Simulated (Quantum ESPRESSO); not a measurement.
**Projected density-of-states run, with input and output: ZrO2 (part 2 of 2)**

Continued. System: ZrO2 (3 atoms in the cell). Method: Kohn-Sham DFT of a periodic cell, PBE, DFT+U, SSSP 1.3 efficiency PBE, no spin polarisation (Quantum ESPRESSO 7.5); cutoff 748.31 eV, 9×9×9 k-mesh, fermi-dirac of 0.05 eV. The structure derives from a Materials Project entry.

Geometry of the input (Å; fractional positions):
```
0.0000  2.5451  2.5451
2.5451  0.0000  2.5451
2.5451  2.5451  0.0000
Zr 0.0000  0.0000  0.0000
O  0.7500  0.7500  0.7500
O  0.2500  0.2500  0.2500
```

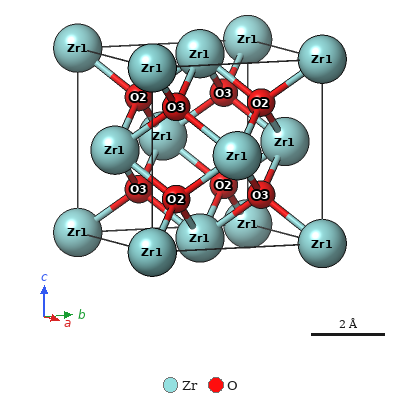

**Figure 1.** The input geometry (ball-and-stick view of the cell 4 times as large as that of the calculation, set on its symmetry axes, seen slightly off an axis; atoms are numbered from 1 in the order of the input). An atom can appear more than once, as a periodic image.

**Log, continued**
```
   -36.1295 -14.0083 -13.9330 -13.9330  -5.5499  -3.2210   7.5403   7.5403
     7.7383  11.6689  11.7844  11.7844  16.8194  16.8194  19.3301  21.5688
    21.8446  21.8446  26.4099  27.0486  27.0486  35.4200

          k = 0.1571 0.1571-0.1571 (  1525 PWs)   bands (ev):

   -36.1149 -14.2083 -13.9530 -13.9530  -5.1378  -3.4562   7.8440   7.8440
     8.5195  11.0157  11.3815  11.3815  17.1675  17.1675  19.4951  21.4043
    21.4678  21.4678  25.8240  28.1381  28.1381  34.2664

          k = 0.2357 0.2357-0.2357 (  1528 PWs)   bands (ev):

   -36.0960 -14.4201 -13.9756 -13.9756  -4.7549  -3.5909   8.2044   8.2044
     9.3653  10.3996  11.0300  11.0300  17.2937  17.2937  18.8832  21.2194
    21.2194  21.9045  25.5886  29.7215  29.7215  33.3614

          k = 0.3143 0.3143-0.3143 (  1519 PWs)   bands (ev):

   -36.0798 -14.5512 -13.9904 -13.9904  -4.6137  -3.5396   8.4433   8.4433
     9.8637  10.0386  10.8576  10.8576  17.2110  17.2110  18.7547  21.1723
    21.1723  21.5269  26.1812  31.1810  31.1810  33.3031

          k = 0.1571 0.0000-0.0000 (  1515 PWs)   bands (ev):

   -36.1278 -14.0176 -13.9447 -13.9447  -5.4902  -3.2603   7.5582   7.5582
     7.8986  11.0555  12.0070  12.0070  16.7554  16.9489  19.4936  21.5759
    21.5759  21.7942  26.4159  27.1412  27.1412  34.7729

          k = 0.2357 0.0786-0.0786 (  1525 PWs)   bands (ev):

   -36.1166 -14.1663 -13.9675 -13.9652  -5.1477  -3.4613   7.7841   7.8027
     8.5791  10.2864  11.7920  11.8535  17.0031  17.2373  19.8209  21.1704
    21.1768  21.5948  26.2032  27.8450  27.8670  33.6377

          k = 0.3143 0.1571-0.1571 (  1529 PWs)   bands (ev):

   -36.1000 -14.3593 -13.9982 -13.9908  -4.7317  -3.6426   8.1212   8.1337
     9.4761   9.7200  11.3562  11.4955  17.2162  17.4099  19.1841  20.9363
    21.0051  22.1082  25.8667  29.0077  29.2859  32.7912

          k = 0.3928 0.2357-0.2357 (  1531 PWs)   bands (ev):

   -36.0838 -14.5025 -14.0326 -14.0037  -4.5218  -3.6273   8.3031   8.4463
     9.4845  10.1798  11.0777  11.0922  17.2594  17.3180  18.8200  20.7595
    20.9527  22.2241  26.1664  30.3923  30.9816  32.6510

          k =-0.2357-0.3928 0.3928 (  1529 PWs)   bands (ev):

   -36.0780 -14.5395 -14.0518 -14.0001  -4.4954  -3.5824   8.2612   8.6416
     9.5117  10.3564  10.6744  11.2178  17.1551  17.3574  18.7966  20.6390
    21.0380  22.0833  26.4548  30.8395  31.4367  32.6752

          k =-0.1571-0.3143 0.3143 (  1534 PWs)   bands (ev):

   -36.0889 -14.4580 -14.0458 -13.9818  -4.5668  -3.6484   8.1017   8.5523
     9.7857   9.9672  10.5105  11.5540  17.0922  17.5236  18.8974  20.5866
    21.1574  22.3399  25.9836  29.4666  30.9806  32.5626

          k =-0.0786-0.2357 0.2357 (  1518 PWs)   bands (ev):

   -36.1059 -14.2910 -14.0148 -13.9573  -4.8707  -3.5888   7.8707   8.1671
     9.1306  10.3377  10.7681  11.8868  17.0806  17.4890  19.3650  20.6479
    21.4296  22.0206  25.9246  28.1708  29.1550  33.0695

          k =-0.0000-0.1571 0.1571 (  1518 PWs)   bands (ev):

   -36.1212 -14.1122 -13.9694 -13.9380  -5.2936  -3.3764   7.6476   7.7631
     8.2517  11.0385  11.2794  12.0349  16.9138  17.1712  19.6810  21.1131
    21.5048  21.7596  26.2481  27.3970  27.7281  34.1744

          k = 0.3143 0.0000-0.0000 (  1515 PWs)   bands (ev):

   -36.1096 -14.2363 -13.9942 -13.9942  -4.8961  -3.6084   7.9530   7.9530
     9.1692   9.3302  11.9849  11.9849  17.1171  17.2791  20.6491  20.7553
    20.7553  21.0659  26.5727  28.1108  28.1108  32.5359

          k = 0.3928 0.0786-0.0786 (  1537 PWs)   bands (ev):

   -36.0970 -14.3687 -14.0364 -14.0204  -4.5106  -3.7896   8.1866   8.2669
     8.6951  10.0511  11.7294  11.7523  17.3347  17.3446  19.7858  20.5066
    20.5759  21.9400  26.6867  28.7859  28.8687  31.6438

          k = 0.4714 0.1571-0.1571 (  1529 PWs)   bands (ev):

   -36.0843 -14.4645 -14.1072 -14.0339  -4.2616  -3.8110   7.9988   8.6298
     8.7904  10.8880  11.2569  11.3904  17.3129  17.4830  19.1106  20.1772
    20.5274  22.8998  26.6278  29.7582  30.0389  31.4132

          k =-0.1571-0.4714 0.4714 (  1537 PWs)   bands (ev):

   -36.0772 -14.4793 -14.1782 -14.0283  -4.2399  -3.7122   7.9145   8.8997
     8.9717  10.5957  11.1988  11.4555  17.1759  17.6261  18.8735  19.9905
    20.6482  23.0964  26.8761  29.6979  30.8742  32.1113

          k =-0.0786-0.3928 0.3928 (  1532 PWs)   bands (ev):

   -36.0817 -14.4286 -14.1984 -14.0064  -4.2658  -3.7589   7.9277   9.1050
     9.1357  10.0464  10.8850  11.7599  16.9827  17.7816  19.0794  19.8422
    20.8146  23.1285  26.7579  28.6034  31.9576  32.1047

          k =-0.0000-0.3143 0.3143 (  1542 PWs)   bands (ev):

   -36.0935 -14.3647 -14.1259 -13.9784  -4.4903  -3.7470   7.8992   8.7027
     9.6291  10.0731  10.2209  11.9835  16.9824  17.7500  19.3766  19.8746
    21.1183  22.7942  26.3977  27.9983  30.8398  32.2321

          k = 0.4714 0.0000-0.0000 (  1544 PWs)   bands (ev):

   -36.0881 -14.4624 -14.0506 -14.0506  -4.1877  -3.9572   7.7888   8.5611
     8.5611  10.8552  11.6931  11.6931  17.1592  17.5817  19.8960  20.2061
    20.2061  22.2125  27.3984  28.9341  28.9341  30.7915

          k = 0.5500 0.0786-0.0786 (  1535 PWs)   bands (ev):

   -36.0787 -14.5276 -14.1033 -14.0671  -4.0674  -3.8929   7.3415   8.8682
     8.9112  11.3163  11.4057  11.6586  17.0976  17.7567  19.2116  19.8950
    20.1648  23.4561  27.3341  29.1478  29.3883  29.9812

          k =-0.0786-0.5500 0.5500 (  1537 PWs)   bands (ev):

   -36.0739 -14.4986 -14.2073 -14.0620  -4.0845  -3.7560   7.3301   8.8911
     9.2571  10.6891  11.3120  12.0830  17.1246  17.8718  18.8798  19.5647
    20.2632  24.2361  27.0657  28.5198  30.1594  30.5803

          k =-0.0000-0.4714 0.4714 (  1536 PWs)   bands (ev):

   -36.0756 -14.3784 -14.3267 -14.0380  -4.0756  -3.7915   7.6469   8.7848
     9.5704   9.9619  11.4212  11.9048  17.0337  17.9158  19.1468  19.3530
    20.4594  23.9064  27.6395  27.6951  31.2748  31.5563

          k = 0.6285 0.0000-0.0000 (  1548 PWs)   bands (ev):

   -36.0714 -14.5993 -14.0876 -14.0876  -4.1640  -3.6920   6.8917   9.1796
     9.1796  11.2054  11.2054  12.2855  16.8835  17.9261  18.7473  20.0311
    20.0311  24.4778  27.1788  28.5376  29.3173  29.3173

          k =-0.0000-0.6285 0.6285 (  1550 PWs)   bands (ev):

   -36.0698 -14.5865 -14.1302 -14.0856  -4.1542  -3.6506   6.8953   9.1778
     9.3253  10.9484  11.1519  12.4750  16.9469  17.9672  18.5899  19.8325
    20.0688  25.4574  26.1258  28.4347  29.5648  29.6069

          k = 0.3143 0.1571-0.0000 (  1527 PWs)   bands (ev):

   -36.1049 -14.2860 -14.0317 -13.9767  -4.7844  -3.6482   7.9119   8.1793
     9.3764   9.5224  11.3275  12.0075  17.1144  17.4675  19.7116  20.3841
    21.2355  21.9087  26.3319  28.0303  28.9790  32.5745

          k = 0.3928 0.2357-0.0786 (  1532 PWs)   bands (ev):

   -36.0907 -14.4085 -14.0990 -14.0003  -4.4271  -3.7664   8.0356   8.6194
     9.0805  10.2933  10.8124  11.8004  17.1285  17.6076  19.2276  20.1286
    20.9067  22.7025  26.3711  28.6975  30.5099  32.0002

          k =-0.2357-0.3928 0.5500 (  1534 PWs)   bands (ev):

   -36.0795 -14.4831 -14.1399 -14.0190  -4.3143  -3.6986   8.0966   8.6568
     9.1781  10.5431  10.9300  11.4717  17.1801  17.5450  18.8891  20.1615
    20.7645  22.8346  26.6762  29.8736  31.0001  31.9714

          k = 0.4714 0.1571-0.0000 (  1540 PWs)   bands (ev):

   -36.0864 -14.4495 -14.1024 -14.0400  -4.1720  -3.9258   7.9039   8.5032
     8.7688  10.9239  11.2264  11.7244  17.2569  17.5608  19.6577  19.7407
    20.4408  22.8490  27.0219  28.7542  29.7793  30.9458

          k =-0.1571-0.4714 0.6285 (  1540 PWs)   bands (ev):

   -36.0780 -14.4657 -14.1942 -14.0560  -4.0620  -3.8532   7.7135   8.4912
     9.2640  10.7171  11.4623  11.6449  17.2835  17.6697  19.0704  19.6352
    20.3513  23.6709  27.1352  29.2484  29.5619  30.9262

          k =-0.0786-0.3928 0.5500 (  1535 PWs)   bands (ev):

   -36.0758 -14.4138 -14.2792 -14.0503  -4.0695  -3.7963   7.8347   8.3900
     9.5966  10.2244  11.4254  11.8095  17.2222  17.7651  18.9875  19.5194
    20.4144  23.7903  27.3359  28.6806  30.1494  31.7172

          k =-0.0000-0.3143 0.4714 (  1533 PWs)   bands (ev):

   -36.0814 -14.4050 -14.2321 -14.0260  -4.1296  -3.8561   7.9617   8.5601
     9.3100  10.2508  11.1664  11.7668  17.0903  17.7755  19.3902  19.4242
    20.6054  23.4342  27.0982  28.2504  31.0102  31.6784

          k =-0.0786-0.5500 0.7071 (  1547 PWs)   bands (ev):

   -36.0730 -14.5442 -14.1487 -14.0853  -4.0924  -3.7424   7.1259   8.8550
     9.3662  10.9242  11.2540  12.2305  17.1022  17.8810  18.7931  19.7065
    20.1025  24.5406  27.0268  28.5770  29.2236  29.9489

          k =-0.0000-0.4714 0.6285 (  1533 PWs)   bands (ev):

   -36.0728 -14.4739 -14.2427 -14.0793  -4.0367  -3.7550   7.3493   8.5853
     9.6616  10.4922  11.2623  12.3030  17.2339  17.8962  18.8068  19.3914
    20.1762  24.6483  27.2162  28.2584  29.4885  30.5808

          k =-0.0786-0.3928 0.7071 (  1543 PWs)   bands (ev):

   -36.0744 -14.4039 -14.3013 -14.0813  -3.9253  -3.8740   7.7620   8.1063
     9.8680  10.2892  11.3194  12.1782  17.4428  17.7486  18.9901  19.1961
    20.2014  24.3673  27.7710  28.5509  28.8545  31.2501

     the Fermi energy is    15.5139 ev

!    total energy              =    -182.76538001 Ry
     estimated scf accuracy    <          1.2E-11 Ry
     smearing contrib. (-TS)   =      -0.00000000 Ry
     internal energy E=F+TS    =    -182.76538001 Ry

     The total energy is F=E-TS. E is the sum of the following terms:
     one-electron contribution =     -22.94633811 Ry
     hartree contribution      =      27.05436385 Ry
     xc contribution           =     -32.90033630 Ry
     ewald contribution        =    -135.12331163 Ry
     Hubbard energy            =       0.16961493 Ry
     one-center paw contrib.   =     -19.01937275 Ry

     convergence has been achieved in  11 iterations

     negative rho (up, down):  6.571E-02 0.000E+00

     Forces acting on atoms (cartesian axes, Ry/au):

     atom    1 type  1   force =     0.00000000    0.00000000    0.00000000
     atom    2 type  2   force =    -0.00000000    0.00000000    0.00000000
     atom    3 type  2   force =    -0.00000000   -0.00000000    0.00000000

     Total force =     0.000000     Total SCF correction =     0.000000

     Computing stress (Cartesian axis) and pressure

     negative rho (up, down):  6.571E-02 0.000E+00
          total   stress  (Ry/bohr**3)                   (kbar)     P=       69.69
   0.00047376  -0.00000000  -0.00000000           69.69       -0.00       -0.00
  -0.00000000   0.00047376  -0.00000000           -0.00       69.69       -0.00
  -0.00000000  -0.00000000   0.00047376           -0.00       -0.00       69.69

=------------------------------------------------------------------------------=
   JOB DONE.
=------------------------------------------------------------------------------=
```

**File pp_potential.out**
```
This program is part of the open-source Quantum ESPRESSO suite
     for quantum simulation of materials; please cite
         "P. Giannozzi et al., J. Phys.:Condens. Matter 21 395502 (2009);
         "P. Giannozzi et al., J. Phys.:Condens. Matter 29 465901 (2017);
         "P. Giannozzi et al., J. Chem. Phys. 152 154105 (2020);
          URL
     in publications or presentations arising from this work. More details at

     ./tmp/pwscf.save/
     file O.pbe-n-kjpaw_psl.0.1.UPF: wavefunction(s)  2P renormalized

     IMPORTANT: XC functional enforced from input :
     Exchange-correlation= PBE
                           (   1   4   3   4   0   0   0)
     Any further DFT definition will be discarded
     Please, verify this is what you really want

     G-vector sticks info
     --------------------
     sticks:   dense  smooth     PW     G-vecs:    dense   smooth      PW
     Sum        1393     703    211                34621    12195    2085

     Using Slab Decomposition

     Check: negative core charge=   -0.000002

     negative rho (up, down):  6.571E-02 0.000E+00

     Calling punch_plot, plot_num =  11
     Writing data to file  potential.dat
     Reading data from file  potential.dat

     Writing data to be plotted to file potential.cube
     Plot Type: 3D                     Output format: Gaussian cube

=------------------------------------------------------------------------------=
   JOB DONE.
=------------------------------------------------------------------------------=
```

**File projwfc.out**
```
This program is part of the open-source Quantum ESPRESSO suite
     for quantum simulation of materials; please cite
         "P. Giannozzi et al., J. Phys.:Condens. Matter 21 395502 (2009);
         "P. Giannozzi et al., J. Phys.:Condens. Matter 29 465901 (2017);
         "P. Giannozzi et al., J. Chem. Phys. 152 154105 (2020);
          URL
     in publications or presentations arising from this work. More details at

     ./tmp/pwscf.save/
     file O.pbe-n-kjpaw_psl.0.1.UPF: wavefunction(s)  2P renormalized

     IMPORTANT: XC functional enforced from input :
     Exchange-correlation= PBE
                           (   1   4   3   4   0   0   0)
     Any further DFT definition will be discarded
     Please, verify this is what you really want

     G-vector sticks info
     --------------------
     sticks:   dense  smooth     PW     G-vecs:    dense   smooth      PW
     Sum        1393     703    211                34621    12195    2109

     Using Slab Decomposition

     Check: negative core charge=   -0.000002

     negative rho (up, down):  6.571E-02 0.000E+00

     Optimized tetrahedron method (read from file)
     [opt_tetra]  Optimized tetrahedron method is used.

     Calling projwave ....

  Problem Sizes
  natomwfc =           21
  nbnd     =           22
  nkstot   =          104
  npwx     =         1554
  nkb      =           34

     Atomic states used for projection
     (read from pseudopotential files):

     state #   1: atom   1 (Zr ), wfc  1 (l=0 m= 1)
     state #   2: atom   1 (Zr ), wfc  2 (l=1 m= 1)
     state #   3: atom   1 (Zr ), wfc  2 (l=1 m= 2)
     state #   4: atom   1 (Zr ), wfc  2 (l=1 m= 3)
     state #   5: atom   1 (Zr ), wfc  3 (l=2 m= 1)
     state #   6: atom   1 (Zr ), wfc  3 (l=2 m= 2)
     state #   7: atom   1 (Zr ), wfc  3 (l=2 m= 3)
     state #   8: atom   1 (Zr ), wfc  3 (l=2 m= 4)
     state #   9: atom   1 (Zr ), wfc  3 (l=2 m= 5)
     state #  10: atom   1 (Zr ), wfc  4 (l=0 m= 1)
     state #  11: atom   1 (Zr ), wfc  5 (l=1 m= 1)
     state #  12: atom   1 (Zr ), wfc  5 (l=1 m= 2)
     state #  13: atom   1 (Zr ), wfc  5 (l=1 m= 3)
     state #  14: atom   2 (O  ), wfc  1 (l=0 m= 1)
     state #  15: atom   2 (O  ), wfc  2 (l=1 m= 1)
     state #  16: atom   2 (O  ), wfc  2 (l=1 m= 2)
     state #  17: atom   2 (O  ), wfc  2 (l=1 m= 3)
     state #  18: atom   3 (O  ), wfc  1 (l=0 m= 1)
     state #  19: atom   3 (O  ), wfc  2 (l=1 m= 1)
     state #  20: atom   3 (O  ), wfc  2 (l=1 m= 2)
     state #  21: atom   3 (O  ), wfc  2 (l=1 m= 3)

[... projections at each k point ...]
Lowdin Charges:

     Atom #   1: total charge =  10.9057, s =  2.2014,
     Atom #   1: total charge =  10.9057, p =  6.7310, pz=  2.2437, px=  2.2437, py=  2.2437,
     Atom #   1: total charge =  10.9057, d =  1.9732, dz2=  0.2297, dxz=  0.5046, dyz=  0.5046, dx2-y2=  0.2297, dxy=  0.5046,
     Atom #   2: total charge =   6.5186, s =  1.6112,
     Atom #   2: total charge =   6.5186, p =  4.9074, pz=  1.6358, px=  1.6358, py=  1.6358,
     Atom #   2: total charge =   6.5186, d =  0.0000, dz2=  0.0000, dxz=  0.0000, dyz=  0.0000, dx2-y2=  0.0000, dxy=  0.0000,
     Atom #   3: total charge =   6.5186, s =  1.6112,
     Atom #   3: total charge =   6.5186, p =  4.9074, pz=  1.6358, px=  1.6358, py=  1.6358,
     Atom #   3: total charge =   6.5186, d =  0.0000, dz2=  0.0000, dxz=  0.0000, dyz=  0.0000, dx2-y2=  0.0000, dxy=  0.0000,
     Spilling Parameter:   0.0024

=------------------------------------------------------------------------------=
   JOB DONE.
=------------------------------------------------------------------------------=
```

**Results in brief**

| quantity | value |
| --- | --- |
| outcome | converged |
| space group (tolerance 0.01 Å) | Fm-3m (225) |
| electrons treated | 24 |
| free energy | −2486.6497 eV |
| Fermi energy | 15.514 eV |
| gap on the k-point mesh | 4.15 eV |
| pressure | 6.97 GPa |
| largest force (length of the vector) | under 0.001 eV/Å |
| hardware | 1 thread of Arm Neoverse V1, 24 GiB of memory available, shared host |
| wall time | 95 s |
| peak memory | 0.18 GiB |

Notes on the run: negative rho. The cell is under a pressure of 7.0 GPa at this level, so it is not at its equilibrium volume.
